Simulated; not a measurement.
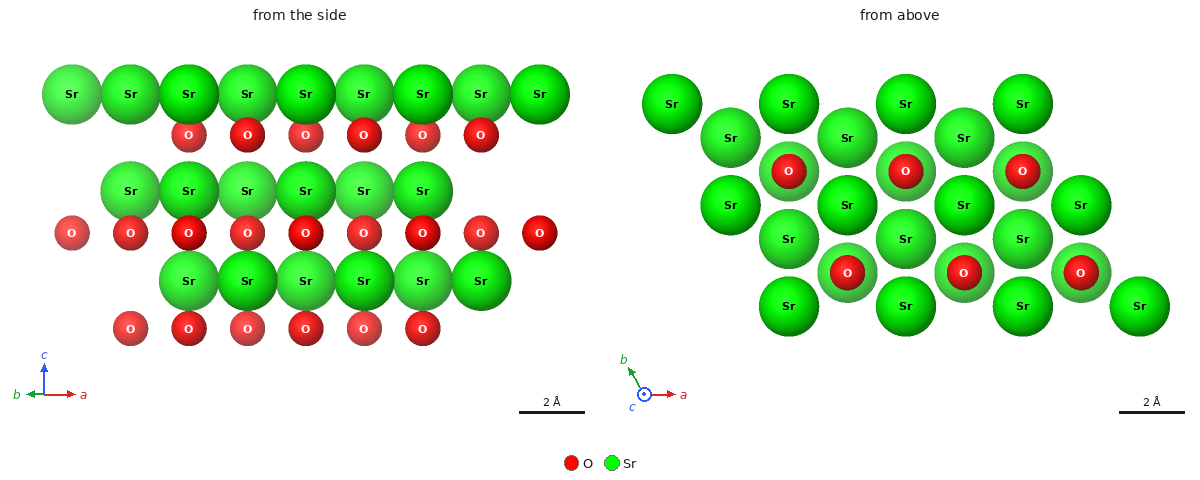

A spheres-only picture of a periodic slab, seen from the side and from above. The surface normal points up in side views; the vacuum is left out. 3×2 cells are drawn in the plane, with atoms at the edges repeated.

The cell holds 3 Sr, 3 O. The slab was cut from bulk SrO (Fm-3m).

Which species face the vacuum on either side?

The top face ends in Sr, the bottom face in O. The faces differ, so the slab can carry a dipole.

Give the thickness from the bottom atom to the top atom.

About 7 Å from the lowest to the highest atom.

Go down through the slab and list the planes.

Six planes: Sr / O / Sr / O / Sr / O.

Give the Miller indices of the face.

(1 1 1).

Setup: DFT PBEsol, scalar-relativistic, plane waves, PAW; a basis cut at 420 eV, a 9×9×1 k-point grid, Gaussian smearing of 0.05 eV, no spin polarisation.

Estimate the work function for the two faces.

3.74 eV at the top and 9.14 eV at the bottom.

The starting point was a structure based on an entry of the Crystallography Open Database, from which, or from its relaxed cell, a slab was cut. The atoms were relaxed in a fixed cell with DFT PBEsol, scalar-relativistic, plane waves, PAW, but for three held in place.

Some atoms or directions were held in place while the rest relaxed, and force components of up to 3.7 eV/Å remain.

Timing: the PBEsol relaxation behind this (6 atoms in its input) took 58 s of wall time on one thread (processor not recorded). The program was a development build.
